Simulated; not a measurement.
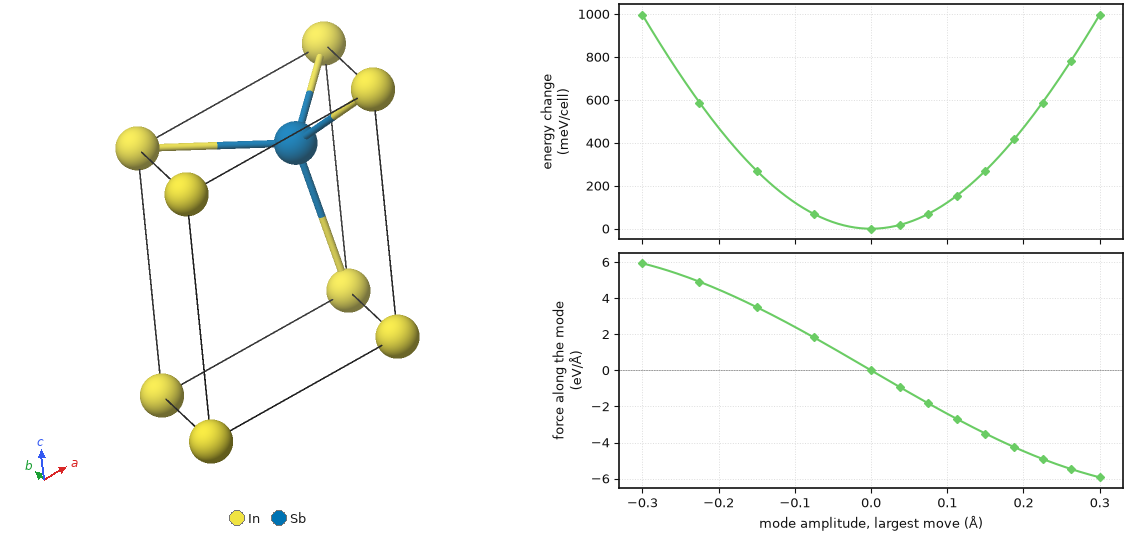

The figure shows the energy change and force along the mode against mode amplitude for InSb, space group F-43m (No. 216). The cell is drawn beside the plot.

Structure:
```yaml
crystal:
  lattice:
    - [0.00000, 3.25993, 3.25993]
    - [3.25993, 0.00000, 3.25993]
    - [3.25993, 3.25993, 0.00000]
  atoms:
    - { symbol: In, position: [0.00000, 0.00000, 0.00000] }
    - { symbol: Sb, position: [0.75000, 0.75000, 0.75000] }
```

Displacement pattern for amplitude 1 (x, y, z for each atom, in the order of the cell):
```json
{"atom": "In1", "x": "0.00", "y": "1.00", "z": "0.00"}
{"atom": "Sb2", "x": "0.00", "y": "-0.94", "z": "0.00"}
```

Calculation: a normal mode of the cell frozen into a crystal at growing amplitude, by plane-wave density functional theory with PAW datasets, free energies less that of the undisturbed cell; scalar-relativistic. Level: PBEsol, no spin polarisation.

- wave cutoff: 420 eV
- k mesh: 16×16×16
- occupations: Gaussian
- smearing width: 0.15 eV
- k shift: (0, 0, 0) (mesh steps)
- start: relaxed

The points at mode amplitude −0.225, −0.075, 0.15 and 0.3 follow from computed ones by symmetry.

> Is the starting structure at a minimum along this coordinate?

Yes: the energy rises on both sides of the starting structure, which is therefore a minimum along this path.

> What does the force along the mode do across the range?

It falls from 5.9 eV/Å at mode amplitude −0.3000 Å to −5.9 eV/Å at 0.3000 Å, and changes sign near 0.000 Å.

> What does the calculation give for the harmonic force constant k (E = k x²/2 near the start)?

24.7 eV/Å².

> What does the calculation give for the phonon wavenumber?

174 cm⁻¹.

Timing: 9 of the runs behind this (PBEsol single point; inputs of 2 atoms) took 8.9 to 44 s of wall time each (median 35 s), on 2 threads of AMD EPYC 7R43 (Zen 3). Launch command: `dft run input.yaml --threads 2 --pin off --max-ram 5120MiB --backend cpu --events-out ev --progress --plain --runs-dir out`. The hosts were shared with other jobs. The program was a development build.
